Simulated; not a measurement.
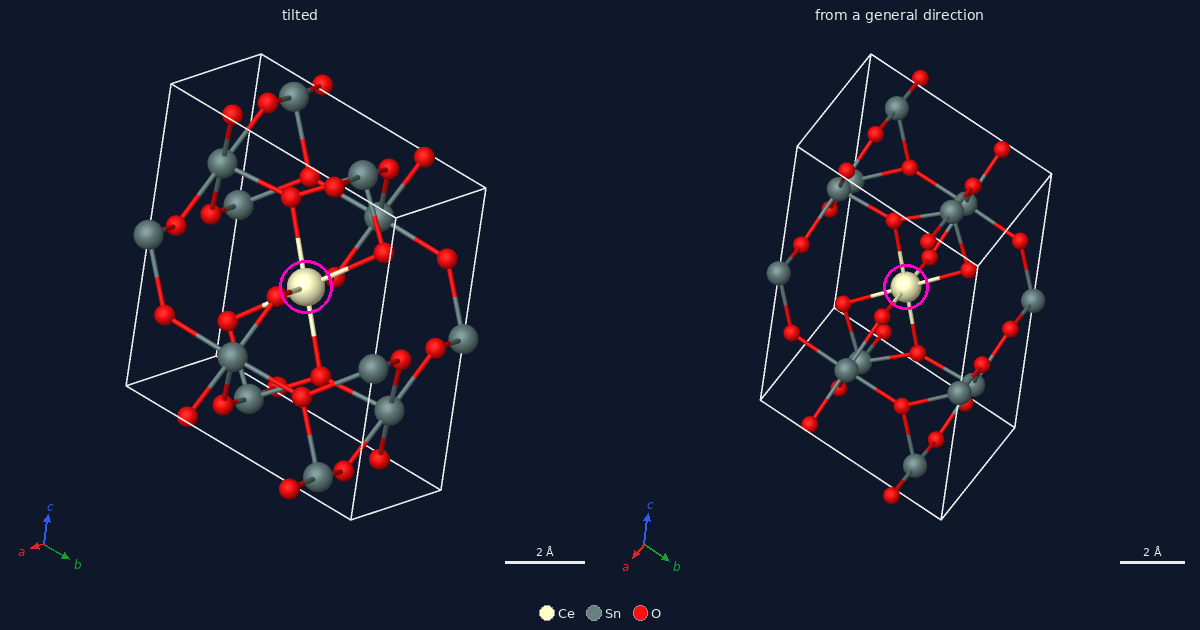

This ball-and-stick model is shown slightly off an axis and from a general direction. The supercell is drawn as a box. The host is SnO2, in a cell of 24 sites, and the cell carries a charge of -2. A ring marks the defect's site.

What defect is present?

Cerium on a tin site (a substitutional impurity). It is bonded to six O in a distorted octahedral arrangement at about 2.2 to 2.3 Å.

The atoms were relaxed in the host's cell with DFT PBE+U, scalar-relativistic, plane waves, PAW.

Timing: the PBE+U relaxation behind this (24 atoms in its input) needed 5 min of wall time on 8 threads of Arm Neoverse V1, with a peak memory of 2.9 GiB. The machine was shared, and the program was a development build.
